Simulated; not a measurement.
## Si4SO8: geometry relaxation (part 4 of 4)

Si4SO8 (slab, 13 atoms in the cell); DFT PBE, scalar-relativistic, plane waves, PAW, spin-polarised; cutoff 420 eV, 6×6×1 k-mesh, Gaussian smearing of 0.05 eV, collinear spins. The structure derives from an entry of the Crystallography Open Database. The input holds or restrains some coordinates. It belongs to a series of runs on one base structure; here: S over the place (0/6, 1/6) of the surface cell, its height relaxed.

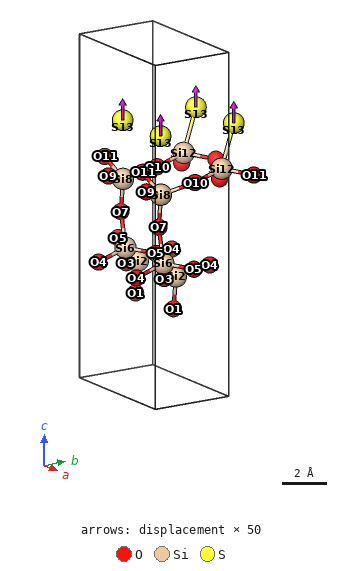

The starting structure with the displacements as pink arrows, magnified 50 times (ball-and-stick view of the 2 × 1 repeat of the cell, with the vacuum cut short, with bonded neighbours outside it, seen slightly off an axis). After 2 geometry steps the energy has fallen by 2.3 meV per cell of the calculation. Largest force component left free by the constraints: 0.23 eV/Å at the start, 0.0017 eV/Å at the end. The largest move is that of S13, 0.021 Å. O and Si stay in place. The lattice vectors keep their values. Distances before and after: Si12–S13 2.175 → 2.194 Å. (Atoms are counted from 1 in the order of the input.)

```
WARN: The output density's exchange-correlation potential varies sharply where the density is thin. Do not read a vacuum level from v_tot or v_xc, or from such a field of the output density. On a cell that repeats whose density bears no net charge and no dipole along the vacuum's axis use v_es (v_loc + v_h of the components); under efield.dipole_correction with no amplitude use v_es + v_field, which holds any external_charges[].barrier, or the levels of the report's work_function block, which leave it out; under a non-zero efield.amplitude the vacuum is tilted and has no level; on a cell that repeats and bears such a dipole with no correction it is tilted too, and efield.dipole_correction with no amplitude gives each side of its ramp a level where efield: is served; in a cell that repeats whose density bears a net charge (total_charge, or a fill off its count) it is curved and has none; of a slab under crystal.periodic whose density bears no net charge use v_es, which has a level on each side, short of where the two are joined; of another it falls or rises all the way out and has none; of a slab beside external_charges read slab_vacuum_level instead, which it has where they leave it neutral. The grid or the basis barely resolves most such structure, and the values can differ between equally converged runs; as a rule a tighter scf.convergence.dr2_threshold does not remove it. Where the density itself ripples (under the LDA too) a higher basis.ecutwfc lessens it. The files hold the spikes' plane waves up to the density's cutoff. Files: v_tot_of_output_density and the like, and their columns of v_z.tsv (output.write_potential); v_xc_of_output_density and the like, and their columns of v_comp_z.tsv (output.write_potential_components). Measured: with its Gaussian average of σ = 0.25 Å subtracted twice, the exchange-correlation potential is over 0.1 eV at 2768 of the grid points where the equally averaged density (valence and model cores) is under 1e-3 e/Å³, and 1.55 eV at the most among them, at an averaged density of 9.1e-4 e/Å³. The input density's (outcome.potential() and, of a run that writes arrays, v_tot and v_xc) is over 0.1 eV, so measured, at 2061 points of its own thin density, 1.55 eV at the most. See output.write_potential in the manual, Limitations
SCF converged after 16 iterations
Magnetization: 2.0000 μB (36.0000 up, 34.0000 down)
Absolute magnetization: 2.1050 μB (∫|ρ↑−ρ↓|, with the PAW one-centre terms)
Spin contamination: 0.0067 ħ² per cell (⟨S²⟩ above its minimum at these occupations)
Per-site moments (μB) at R_I (Å): [(0.5745792235313302, 0.6707284312901803), (-0.002093261667724182, 0.6707284308081091), (0.011500259089208287, 0.6707284307786607), (0.011363125400965032, 0.670728430771526), (0.04271285613592432, 0.6707284308788364), (0.00012556990216331456, 0.670728430771526), (0.005273273510541952, 0.6567813696790947), (0.0008298744769699388, 0.6567813696790947), (0.01442087425054872, 0.668708616868944), (-0.0002987212284618477, 0.6717872251786802), (0.03629130372773993, 0.6694701801821811), (-0.0032905187022222843, 0.668708616868944), (0.5352873353694536, 0.9048400358168881)]
Free energy (F): -7992.733419 eV
Harris-Foulkes:  -7992.733419 eV  (|F-HF|=1.29e-8)
Internal energy: -7992.725022 eV  (E = F + TS)
E sigma→0 (E₀):  -7992.729221 eV
Entropy (-TS):   -0.008397 eV (-0.646 meV/atom)
Fermi energy:    -3.869666 eV
Dipole field:    D = 0.067103 V/Å  (p = 0.214288 e·Å, saw-weighted, corrected)
Work function:   Φ+ = 6.5760 eV   Φ− = 8.3040 eV
Levels:          The Fermi level and band energies are counted from a zero that moves with the ramp; work functions are not
--- Per-component energies (eV) ---
  E_band       = -823.242974
  E_kinetic    = 1701.109071
  E_local      = -40351.715043  (includes V_loc(G=0)·N_el)
  E_nonlocal   = 509.225213
  E_hartree    = 19326.885555
  E_xc         = -908.521000
  E_vxc        = -1027.962607  (∫ρ·V_xc dr)
  E_paw        = -3922.673990  (= ΣΔE_a)
  E_vpaw       = -308.473854  (= ΣTr[D̂ρ^β])
  E_aug_tail   = 0.020423  (compensation charges beyond the density's cutoff)
  E_efield     = 0.007190  (sawtooth field / dipole correction)
  E_vefield    = 0.784178  (∫n·V_field dr)
  E_ewald      = 15652.937560
  E_smearing   = -0.008397  (= −TS)
  E_closure    = -0.000000  (closes the sum)
  Σ components = -7992.733419   (vs F -7992.733419, Δ=0.00e0)
--- Forces (eV/Å), atoms counted from 1 ---
  atom   1  O     -0.35802834    -0.04224070    -0.37414159
  atom   2  Si     0.20760990     0.03946477    -0.36350711
  atom   3  O      0.37452413    -0.13568202     0.65695322
  atom   4  O      0.13493782     0.37709184     0.60851919
  atom   5  O     -0.29094645    -0.07952475     0.32432899
  atom   6  Si    -0.20494726    -0.18781548    -0.26538704
  atom   7  O      0.05676581     0.10974237    -1.13849231
  atom   8  Si     0.35191431    -0.36924710     1.22965161
  atom   9  O     -0.39741135    -0.13241609    -1.10862916
  atom  10  O     -0.31266549     0.29513819     0.06527472
  atom  11  O      0.81279786     0.08042790    -0.95125815
  atom  12  Si    -0.61305608     1.00001095     1.31497096
  atom  13  S      0.23850617    -0.95495787     0.00167917
  max |Σ_I F_I| component: 3.75e-5 eV/Å
--- Band table (eV; the first three rows and the last of 40) ---
  k-point 0 ↑: bands = ["-24.7839", "-24.2666", "-23.2668", "-23.1345", "-22.9711", "-22.5812", "-22.3838", "-21.4725", "-15.9576", "-14.4509", "-13.8419", "-11.5652", "-11.2565", "-11.1656", "-10.7479", "-10.4865", "-8.8927", "-8.3322", "-8.2171", "-7.9417", "-7.8248", "-7.5529", "-7.4585", "-7.2693", "-7.0256", "-6.8436", "-6.6040", "-6.5103", "-6.3719", "-6.0438", "-5.9517", "-5.8229", "-5.5023", "-5.1271", "-4.8582", "-4.3208", "-0.0227", "1.1329", "2.0839", "2.2324", "2.7045", "3.1262", "3.4087", "3.4911", "3.7578", "4.2643", "4.4289", "4.5546", "4.7345"]
  k-point 1 ↑: bands = ["-24.7123", "-24.1973", "-23.3676", "-23.1512", "-22.9817", "-22.6232", "-22.4571", "-21.4545", "-15.9231", "-14.2983", "-13.6493", "-11.6781", "-11.2637", "-11.1335", "-10.7086", "-10.5411", "-8.8440", "-8.3180", "-8.1915", "-8.0240", "-7.8208", "-7.6690", "-7.4717", "-7.3640", "-7.0242", "-6.9134", "-6.7433", "-6.5053", "-6.3397", "-6.1110", "-5.9914", "-5.8733", "-5.5504", "-5.1511", "-4.8569", "-4.3513", "0.3185", "1.3785", "2.1568", "2.4719", "2.8597", "3.2097", "3.4921", "3.6871", "3.8191", "4.3237", "4.4182", "4.6494", "4.6841"]
  k-point 2 ↑: bands = ["-24.5239", "-24.0223", "-23.6131", "-23.2257", "-22.9982", "-22.7809", "-22.5181", "-21.4270", "-15.8628", "-13.9211", "-13.1703", "-12.0088", "-11.4474", "-10.9770", "-10.7329", "-10.5041", "-8.7298", "-8.3963", "-8.1683", "-8.0718", "-7.9001", "-7.7630", "-7.5973", "-7.4088", "-7.2118", "-7.0806", "-6.7606", "-6.7017", "-6.3085", "-6.1787", "-6.1379", "-5.8661", "-5.6319", "-5.1977", "-4.8540", "-4.4054", "1.0351", "1.8367", "2.5760", "2.9902", "3.1092", "3.4150", "3.5067", "3.9281", "4.1422", "4.1900", "4.5209", "4.6103", "4.7636"]
  k-point 19 ↓: bands = ["-24.4056", "-23.8857", "-23.5757", "-23.2382", "-23.1148", "-22.7928", "-22.4997", "-20.1962", "-14.9737", "-13.6608", "-12.8847", "-12.2520", "-11.5638", "-10.8647", "-10.7559", "-10.3451", "-8.7522", "-8.5181", "-8.2027", "-8.0051", "-7.8681", "-7.6211", "-7.2759", "-7.2011", "-6.9840", "-6.8587", "-6.7178", "-6.6493", "-6.2366", "-6.0128", "-5.7084", "-5.5477", "-4.4171", "-4.0422", "-3.8076", "-3.3802", "1.3215", "2.3815", "2.7832", "2.9946", "3.5894", "3.7685", "3.9264", "4.0364", "4.3124", "4.5860", "4.6581", "4.8037", "5.0169"]
--- Relaxed structure (3 steps of the walk, 3 accepted, 0 SCFs on fresh bases) ---
  F+E_penalty+E_count = -7992.73341931 eV   max|allowed force component| = 1.679e-3 eV/Å
  atoms:
    - { symbol: O, position: [0.23110275739999997, 0.6462280352, 0.3300867608] }
    - { symbol: Si, position: [0.3169824282, 0.6339648563, 0.39058499280000003] }
    - { symbol: O, position: [0.452439279, 0.404878558, 0.39590702060000005] }
    - { symbol: O, position: [0.5736164919, 0.9632104634, 0.41075107010000006] }
    - { symbol: O, position: [0.010771184399999995, 0.5215423687, 0.4255951197] }
    - { symbol: Si, position: [0.6462280352, 0.2924560704, 0.43091714740000003] }
    - { symbol: O, position: [0.5522936911, 0.27960037279999994, 0.49306251900000003] }
    - { symbol: Si, position: [0.617912865, 0.273915836, 0.553423905] }
    - { symbol: O, position: [0.7191904829, 0.022586389499999998, 0.5672729571] }
    - { symbol: O, position: [0.8868939218999998, 0.5996347902, 0.5751489759] }
    - { symbol: O, position: [0.306088267, 0.18599132979999997, 0.5867931186] }
    - { symbol: Si, position: [0.9522262688, 0.9291928630999999, 0.5940919350000001] }
    - { symbol: S, position: [0.9522262688, 1.0958595297, 0.6725574451991837] }
--- Löwdin populations: 13 sites ---
  site symbol       q [e]    m [muB]
     0      O      6.4535     0.8359
     1     Si      2.1925    -0.0113
     2      O      6.7758     0.0153
     3      O      6.7906     0.0147
     4      O      6.7848     0.0525
     5     Si      2.1910    -0.0018
     6      O      6.7890     0.0065
     7     Si      2.2006    -0.0001
     8      O      6.7935     0.0171
     9      O      6.7698    -0.0001
    10      O      6.7750     0.0410
    11     Si      2.4207    -0.0128
    12      S      6.1263     1.0394
  spilling = 0.013383 (of n_electrons = 70.000000)
```

Trajectory as extended XYZ (Å, eV, eV/Å), 3 frames, from step=1 to step=3:
```
13
Lattice="5.0267 0.0000 0.0000 -2.5134 4.4641 0.0000 0.0000 0.0000 25.7508" Properties=species:S:1:pos:R:3:forces:R:3 step=1 energy=-7992.73108
O    -0.4625    2.8849    8.5000   -0.3598  -0.0413  -0.3785
Si    0.0000    2.8301   10.0579    0.2106   0.0395  -0.3519
O     1.2567    1.8074   10.1949    0.3730  -0.1349   0.6536
O     0.4625    4.2999   10.5772    0.1349   0.3742   0.6033
O    -1.2567    2.3282   10.9594   -0.2887  -0.0785   0.3191
Si    2.5134    1.3056   11.0965   -0.2084  -0.1879  -0.2534
O     2.0735    1.2482   12.6968    0.0554   0.1104  -1.1502
Si    2.4176    1.2228   14.2511    0.3655  -0.3668   1.2346
O     3.5584    0.1008   14.6077   -0.4259  -0.1359  -1.1513
O     2.9511    2.6769   14.8105   -0.3127   0.2874   0.0572
O     1.0712    0.8303   15.1104    0.8447   0.0908  -0.9792
Si    2.4512    4.1481   15.2983   -0.5942   0.9491   1.1684
S     2.0323    4.8921   17.2983    0.2055  -0.9061   0.2283
13
Lattice="5.0267 0.0000 0.0000 -2.5134 4.4641 0.0000 0.0000 0.0000 25.7508" Properties=species:S:1:pos:R:3:forces:R:3 step=2 energy=-7992.73315
O    -0.4625    2.8849    8.5000   -0.3582  -0.0416  -0.3740
Si    0.0000    2.8301   10.0579    0.2080   0.0395  -0.3612
O     1.2567    1.8074   10.1949    0.3743  -0.1356   0.6561
O     0.4625    4.2999   10.5772    0.1350   0.3760   0.6065
O    -1.2567    2.3282   10.9594   -0.2902  -0.0796   0.3227
Si    2.5134    1.3056   11.0965   -0.2063  -0.1875  -0.2612
O     2.0735    1.2482   12.6968    0.0564   0.1098  -1.1427
Si    2.4176    1.2228   14.2511    0.3560  -0.3685   1.2315
O     3.5584    0.1008   14.6077   -0.4068  -0.1335  -1.1224
O     2.9511    2.6769   14.8105   -0.3123   0.2925   0.0625
O     1.0712    0.8303   15.1104    0.8238   0.0836  -0.9609
Si    2.4512    4.1481   15.2983   -0.6069   0.9839   1.2671
S     2.0323    4.8921   17.3120    0.2273  -0.9392   0.0761
13
Lattice="5.0267 0.0000 0.0000 -2.5134 4.4641 0.0000 0.0000 0.0000 25.7508" Properties=species:S:1:pos:R:3:forces:R:3 step=3 energy=-7992.73342
O    -0.4625    2.8849    8.5000   -0.3580  -0.0422  -0.3741
Si    0.0000    2.8301   10.0579    0.2076   0.0395  -0.3635
O     1.2567    1.8074   10.1949    0.3745  -0.1357   0.6570
O     0.4625    4.2999   10.5772    0.1349   0.3771   0.6085
O    -1.2567    2.3282   10.9594   -0.2909  -0.0795   0.3243
Si    2.5134    1.3056   11.0965   -0.2049  -0.1878  -0.2654
O     2.0735    1.2482   12.6968    0.0568   0.1097  -1.1385
Si    2.4176    1.2228   14.2511    0.3519  -0.3692   1.2297
O     3.5584    0.1008   14.6077   -0.3974  -0.1324  -1.1086
O     2.9511    2.6769   14.8105   -0.3127   0.2951   0.0653
O     1.0712    0.8303   15.1104    0.8128   0.0804  -0.9513
Si    2.4512    4.1481   15.2983   -0.6131   1.0000   1.3150
S     2.0323    4.8921   17.3189    0.2385  -0.9550   0.0017
```

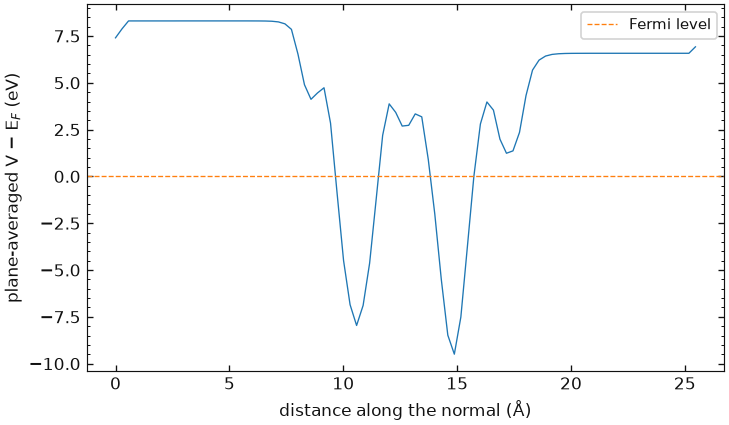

Plane average of the electrostatic potential energy of an electron across the cell, from the Fermi level. The vacuum level lies 6.58 eV above the Fermi level on the upper side and 8.30 eV on the lower.

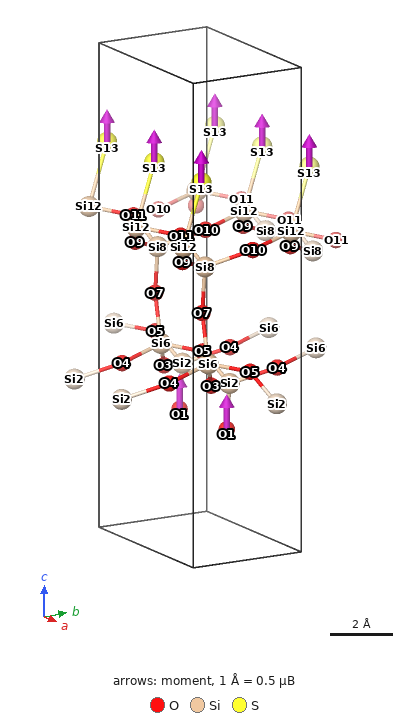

Magnetic moments of the sites as pink arrows (ball-and-stick view of the 2 × 1 repeat of the cell, with the vacuum cut short, seen slightly off an axis; neighbours outside the cell are drawn fainter; atoms are numbered from 1 in the order of the input); small moments hardly show. The run is collinear, so the axis drawn is arbitrary. Site moments: O1 (0.57 μB); S13 (0.54 μB). They are counted near the atoms and needn't add up to the moment of the cell.

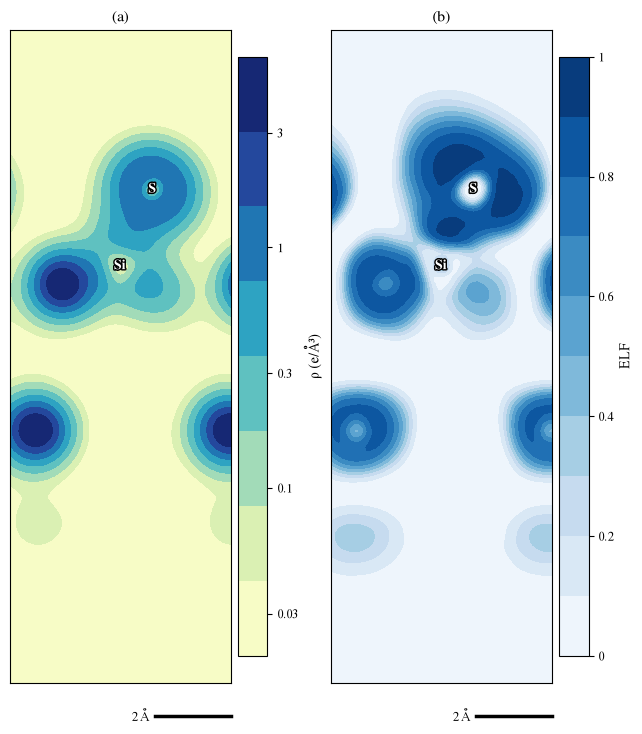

(a) valence electron density; (b) ELF on the (100) plane of the calculation cell, a cut from vacuum to vacuum. Si–S (2.19 Å): ρ at the midpoint is about 0.78 e/Å³; the ELF peaks at about 0.90 between the atoms (localised, shared-pair bonding). The density dies away to nearly zero in the vacuum. The plotted fields are those of the smooth pseudo-waves, so they aren't physical inside the PAW spheres.

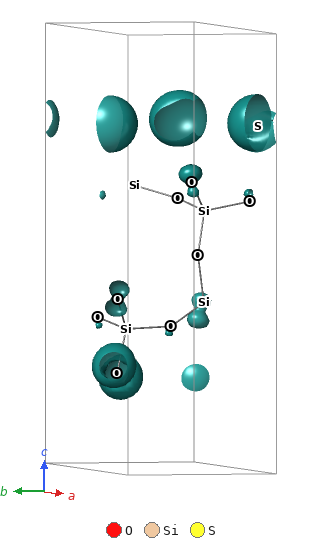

Isosurfaces of the magnetisation density (up minus down) at +0.04 (teal) and −0.04 e/Å³ (pink), seen at an oblique angle. Sticks mark near contacts. The cell of the calculation (13 atoms) carries 2.0 μB net.

The run was set up as follows.

Input:
```yaml
crystal:
  lattice:
    - [5.0267385392, 0.0, 0.0]
    - [-2.5133692696, 4.4641492588, 0.0]
    - [0.0, 0.0, 25.7508055714]
  atoms:
    - { symbol: O, position: [0.2311027574, 0.6462280352, 0.3300867608] }
    - { symbol: Si, position: [0.3169824282, 0.6339648563, 0.3905849928] }
    - { symbol: O, position: [0.452439279, 0.404878558, 0.3959070206] }
    - { symbol: O, position: [0.5736164919, 0.9632104634, 0.4107510701] }
    - { symbol: O, position: [0.0107711844, 0.5215423687, 0.4255951197] }
    - { symbol: Si, position: [0.6462280352, 0.2924560704, 0.4309171474] }
    - { symbol: O, position: [0.5522936911, 0.2796003728, 0.493062519] }
    - { symbol: Si, position: [0.617912865, 0.273915836, 0.553423905] }
    - { symbol: O, position: [0.7191904829, 0.0225863895, 0.5672729571] }
    - { symbol: O, position: [0.8868939219, 0.5996347902, 0.5751489759] }
    - { symbol: O, position: [0.306088267, 0.1859913298, 0.5867931186] }
    - { symbol: Si, position: [0.9522262688, 0.9291928631, 0.594091935] }
    - { symbol: S, position: [0.9522262688, 1.0958595297, 0.6717594081], spin: 2.0 }
basis:
  ecutwfc: 420
kpoints:
  mp_grid: { grid: [6, 6, 1] }
hamiltonian:
  xc: pbe
scf:
  occupations: { method: gaussian, width: 0.05 }
output:
  forces: true
  eigenvalues: true
  populations: true
  write_density: true
  write_potential: true
  elf: true
  volumetric_format: npy
magnetization:
  spin_polarized: true
relax:
  adjacent_minimum: "off"
  f_tol: 0.02
  max_steps: 25
  constraints:
    - { sites: [0, 1, 2, 3, 4, 5, 6, 7, 8, 9, 10, 11] }
    - { site: 12, fix: xy }
efield:
  axis: 3
  dipole_correction: true
  ramp_width: 0.04
```

Run as:
```bash
dft run input.yaml --threads 2 --pin off --max-ram 5120MiB --backend cpu --events-out ev --progress --plain --runs-dir out
```

Results in brief:

| quantity | value |
| --- | --- |
| outcome | converged under the restraints of the input |
| electrons treated | 70 |
| free energy | −7992.7334 eV |
| work function, top face | 6.58 eV |
| work function, bottom face | 8.30 eV |
| Fermi energy | −3.870 eV |
| gap on the k-point mesh | none (metallic) |
| net moment of the cell | 2.00 μB |
| integrated absolute moment | 2.10 μB |
| final volume | 577.85 Å³ |
| work function (upper face) | 6.58 eV |
| largest force (length of the vector) at the end, held atoms and coordinates included | 1.762 eV/Å |
| hardware | 2 threads of Arm Neoverse V2, 24 GiB of memory available, shared host |
| wall time | 6.6 min (CPU time 13 min) |
| peak memory | 1.3 GiB |

Remarks:

The electronic state found may not be the lowest one. Notes on the run: a screening estimate came out negative during mixing; the exchange-correlation potential is rough where the density is thin.
